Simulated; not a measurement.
# SnO₂: what the fields show

Input file:

```
crystal:
  lattice:
    - [4.4118768719, 0.0, 0.0]
    - [0.0, 4.6865840154, 0.0]
    - [0.0, 0.0, 3.1658928391]
  atoms:
    - { symbol: Sn, position: [0.5, 0.5, 0.5] }
    - { symbol: Sn, position: [0.0, 0.0, 0.0] }
    - { symbol: O, position: [0.3059833077, 0.3061758397, 0.0] }
    - { symbol: O, position: [0.8059833077, 0.1938241603, 0.5] }
    - { symbol: O, position: [0.1940166923, 0.8061758397, 0.5] }
    - { symbol: O, position: [0.6940166923, 0.6938241603, 0.0] }
basis:
  ecutwfc: 520.0
kpoints:
  mp_grid: { grid: [6, 6, 10] }
hamiltonian:
  xc: lda
scf:
  occupations: { method: gaussian, width: 0.05 }
output:
  forces: true
  stress: true
  eigenvalues: true
  write_density: true
  write_potential: true
  elf: true
  volumetric_format: npy
relax:
  adjacent_minimum: "off"
  f_tol: 0.01
  max_steps: 30
```

Run with:

```sh
dft run input.yaml --threads 2 --pin off --max-ram 4096MiB --backend cpu --events-out ev --progress --plain --runs-dir out
```

Below, planes, directions and counts refer to the conventional cell (a = 4.41 Å, b = 4.69 Å, c = 3.17 Å, α = 90.00°, β = 90.00°, γ = 90.00°).

The fields are those of the relaxed geometry.

Space group Pnnm; a cell that goes back to a database of computed crystals (as listed there, or changed since), not necessarily the ambient phase; computed pressure about 17 GPa in this cell.

Level of theory: DFT LDA, scalar-relativistic, plane waves, PAW.

Core electrons are frozen (PAW), and the valence fields are smoothed inside the atomic spheres.

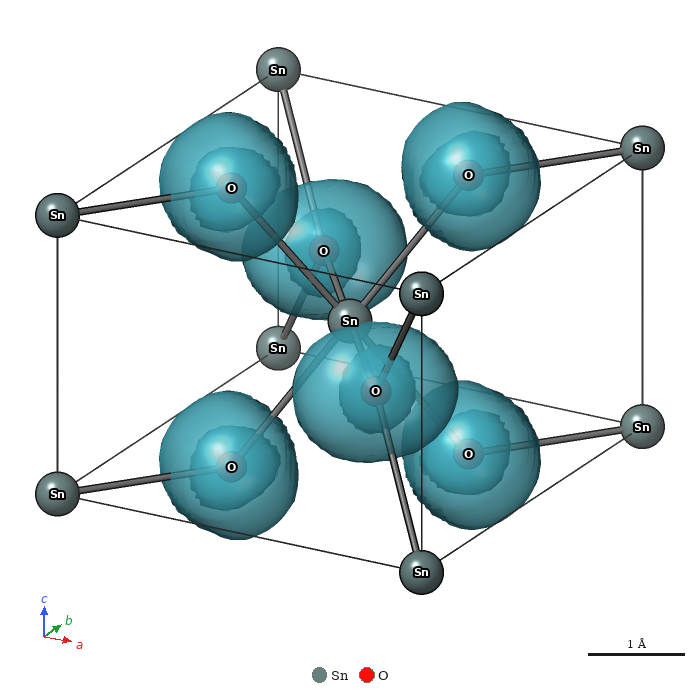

Figure 1. Isosurface of the electron localisation function at 0.75 (cyan), seen at an oblique angle. Core shells and regions of very low density are left out. Sticks mark near contacts.

Identify the bonds, lone pairs and shells in this picture.

Answer. The ELF exceeds this value in four regions wrapped around O (the valence shell of each), counted in one cell of 6 atoms. Any copies at cell faces, edges or corners count once. Profiles from the grid: Sn–O (1.98 Å): the ELF peaks at about 0.80 in the valence shell of O, 0.6 Å from its nucleus, and is about 0.25 at the midpoint: no shared electron pair shows on this line. Sn–O (2.02 Å): the ELF peaks at about 0.80 in the valence shell of O, 0.6 Å from its nucleus, and is about 0.25 at the midpoint; no localised pair shows between them.

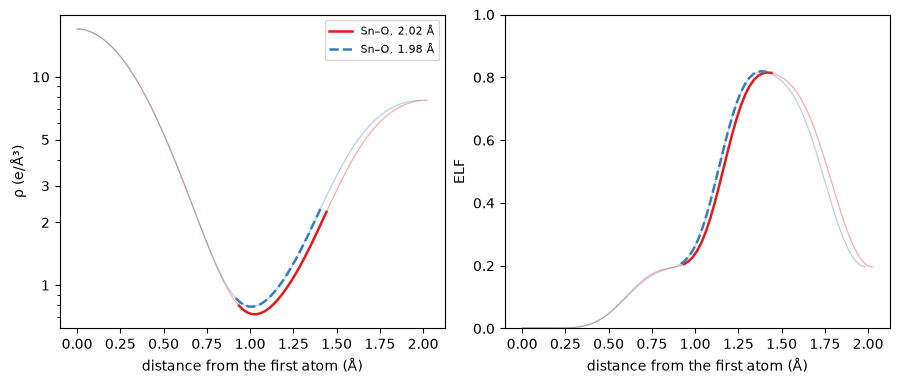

Figure 2. Valence electron density and electron localisation function along straight lines between neighbouring atoms. Thin, pale parts lie inside the atomic spheres.

What can be read from the curves?

Answer. Sn–O (2.02 Å): the density is about 0.73 e/Å³ at the midpoint; the ELF peaks at about 0.80 in the valence shell of O, 0.6 Å from its nucleus, and is about 0.25 at the midpoint (no shared electron pair shows on this line).
Sn–O (1.98 Å): ρ at the midpoint is about 0.79 e/Å³; the ELF peaks at about 0.80 in the valence shell of O, 0.6 Å from its nucleus, and is about 0.25 at the midpoint (no localised pair shows between them).

Metal or insulator at this level of theory?

Answer. It is gapped, with a Kohn–Sham gap of 2.3 eV on the k-point mesh (the band edges may lie off the mesh, which would make the gap smaller).

Time and hardware: the LDA relaxation behind this (6 atoms in its input) took 53 s (wall time) on 2 threads of Intel Xeon Platinum 8375C (Ice Lake), with a peak memory of 0.56 GiB. The host was shared, and the program was a development build.
